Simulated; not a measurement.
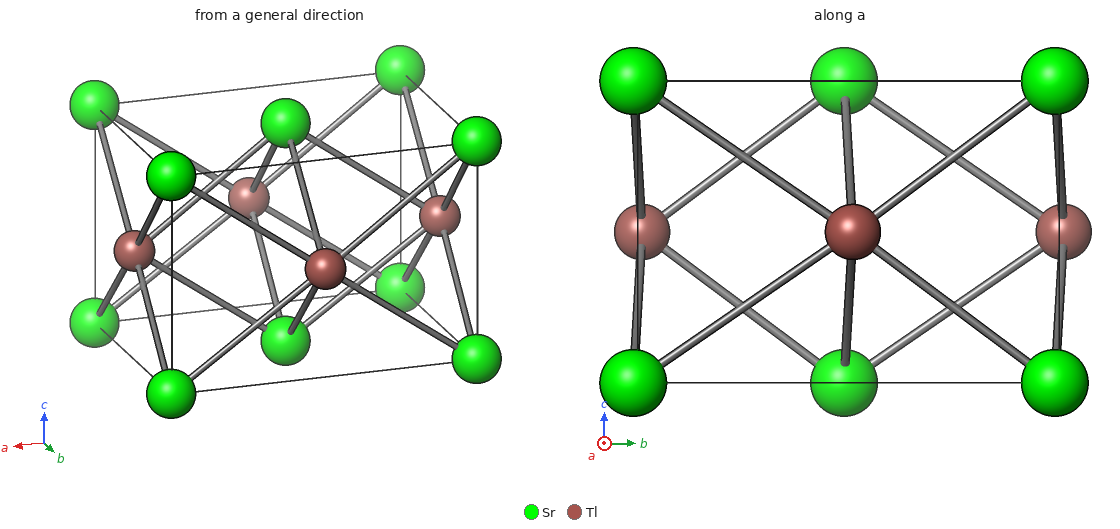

The crystal in a ball-and-stick representation, seen from a general direction and along the a axis. The conventional unit cell is drawn as a box.

Edges and angles: a = 5.91 Å, b = 5.84 Å, c = 4.19 Å, α = 90.00°, β = 93.12°, γ = 90.00°.

Bond cut-offs: Sr–Tl up to 3.92 Å (cut-off distances).

Q: What is the chemical formula?

A: SrTl. The cell holds 2 Sr, 2 Tl, counting shared atoms by their share.

Q: What are the crystal system and the lattice centring?

A: Base-centred monoclinic.

Q: State the space group and its number.

A: C2 (No. 5), with Sr on 2a and Tl on 2b.

Starting structure: a structure as deposited in the Crystallography Open Database. The cell was then strained or its atoms displaced on purpose. A calculation with the program used it as input.

Timing: the PBEsol single point behind this (2 atoms in its input) took 69 s on one thread (processor not recorded). The program was a development build.
